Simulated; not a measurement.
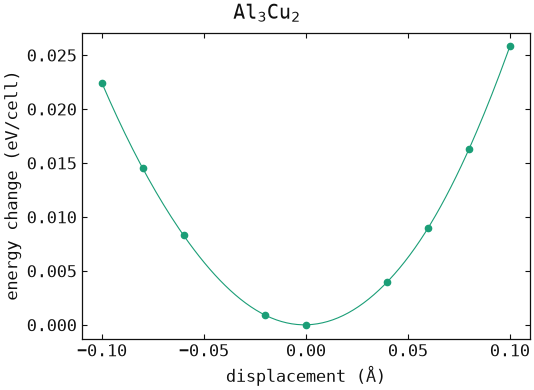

The picture above shows the energy change against displacement for Al₃Cu₂, space group P-3m1 (No. 164).

Starting cell:
```yaml
crystal:
  lattice:
    - [4.09859, 0.00000, 0.00000]
    - [-2.04929, 3.54948, 0.00000]
    - [0.00000, 0.00000, 4.98210]
  atoms:
    - { symbol: Al, position: [0.00000, 0.00000, 0.00000] }
    - { symbol: Al, position: [0.33333, 0.66667, 0.35151] }
    - { symbol: Al, position: [0.66667, 0.33333, 0.64849] }
    - { symbol: Cu, position: [0.33333, 0.66667, 0.84229] }
    - { symbol: Cu, position: [0.66667, 0.33333, 0.15771] }
```

Calculation: one atom of a crystal moved along a line, all else fixed, by plane-wave density functional theory with PAW datasets, free energies less that of the undisturbed cell, pressure positive in compression; scalar-relativistic. Level: PBEsol, no spin polarisation.

- wave cutoff: 420 eV
- k mesh: 12×12×10
- occupations: Gaussian
- smearing width: 0.15 eV
- k shift: (0, 0, 0) (mesh steps)
- start: relaxed
- moved atom: 2
- direction: (0, 1, 0) (Cartesian unit vector)

From this curve and the settings, what does the calculation give for the force along the direction (sum over moved atoms) and pressure at the same points?

The force along the direction (sum over moved atoms) falls from 0.4340 eV/Å at displacement −0.10 Å to −0.5368 eV/Å at 0.10 Å, and changes sign near 0.00 Å. The pressure goes from 0.152 GPa at displacement −0.10 Å to 0.169 GPa at 0.10 Å, not monotonically, with a low of −0.012 GPa at 0.00 Å, and changes sign near −0.02 Å and 0.02 Å.

```csv
displacement (Å),force along the direction (sum over moved atoms) (eV/Å),pressure (GPa)
-0.10,0.4340,0.152
-0.08,0.3540,0.094
-0.06,0.2708,0.048
-0.02,0.0940,-0.005
0.00,0.0000,-0.012
0.04,-0.2006,0.016
0.06,-0.3076,0.052
0.08,-0.4196,0.103
0.10,-0.5368,0.169
```

Timing: 9 of the runs behind this (PBEsol single point; inputs of 5 atoms) took 7.8 to 30 s of wall time each (median 28 s), on one thread of AMD EPYC 9R45 (Zen 5). Launch command: `dft run input.yaml --threads 1 --pin off --max-ram 2560MiB --backend cpu --events-out ev --progress --plain --runs-dir out`. The hosts were shared with other jobs. The program was a development build.
